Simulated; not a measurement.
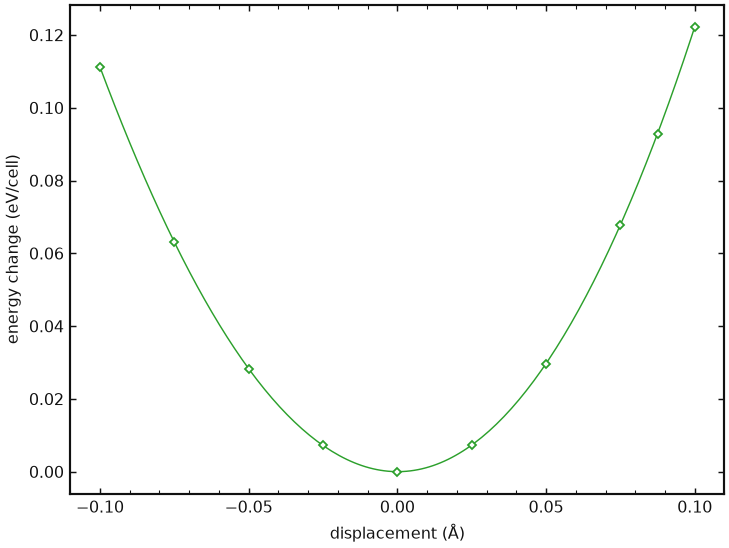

The figure shows the energy change against displacement for SnO₂, space group I4_1/amd (No. 141).

The given structure:
```yaml
crystal:
  lattice:
    - [-2.00007, 2.00007, 5.12368]
    - [2.00007, -2.00007, 5.12368]
    - [2.00007, 2.00007, -5.12368]
  atoms:
    - { symbol: Sn, position: [0.75000, 0.25000, 0.50000] }
    - { symbol: Sn, position: [0.00000, 0.00000, 0.00000] }
    - { symbol: O, position: [0.79652, 0.79652, 0.00000] }
    - { symbol: O, position: [0.95348, 0.45348, 0.50000] }
    - { symbol: O, position: [0.20348, 0.20348, 0.00000] }
    - { symbol: O, position: [0.54652, 0.04652, 0.50000] }
```

Method: one atom of a crystal moved along a line, all else fixed, by plane-wave density functional theory with PAW datasets, free energies less that of the undisturbed cell, pressure positive in compression; scalar-relativistic. Level: r2SCAN, no spin polarisation.

wave cutoff 500 eV; k mesh 10×10×10; occupations Gaussian; smearing width 0.05 eV; k shift (0, 0, 0) (mesh steps); start as given; moved atom 1; direction (0, −0.6154, −0.7882) (Cartesian unit vector).

From this curve and the settings, what does the calculation give for the force along the direction (sum over moved atoms), pressure and gap on the k mesh at the same points?

The force along the direction (sum over moved atoms) falls from 2.18 eV/Å at displacement −0.1000 Å to −2.52 eV/Å at 0.1000 Å, and changes sign near 0.000 Å. The pressure goes from −0.241 GPa at displacement −0.1000 Å to −0.181 GPa at 0.1000 Å, not monotonically, with a low of −0.886 GPa at 0.0000 Å. The gap on the k mesh stays open and runs from 2.254 eV at displacement −0.1000 Å to 2.252 eV at 0.1000 Å, with its largest value, 2.276 eV, at 0.0000 Å.

```csv
displacement (Å),force along the direction (sum over moved atoms) (eV/Å),pressure (GPa),gap on the k mesh (eV)
-0.1000,2.18,-0.241,2.254
-0.0750,1.66,-0.519,2.262
-0.0500,1.12,-0.721,2.269
-0.0250,0.57,-0.844,2.274
0.0000,0.00,-0.886,2.276
0.0250,-0.59,-0.844,2.274
0.0500,-1.20,-0.714,2.269
0.0750,-1.85,-0.494,2.262
0.0875,-2.18,-0.349,2.257
0.1000,-2.52,-0.181,2.252
```

Keep in mind: reference crystal is not relaxed.

Run times: 10 of the runs behind this (r2SCAN single point; inputs of 6 atoms) needed 22 to 95 s of wall time each (median 82 s), on 2 threads of Arm Neoverse V1 or Arm Neoverse V2. Launch command: `dft run input.yaml --threads 2 --pin off --max-ram 5120MiB --backend cpu --events-out ev --progress --plain --runs-dir out`. The hosts were shared, so the times are rough. The program was a development build.
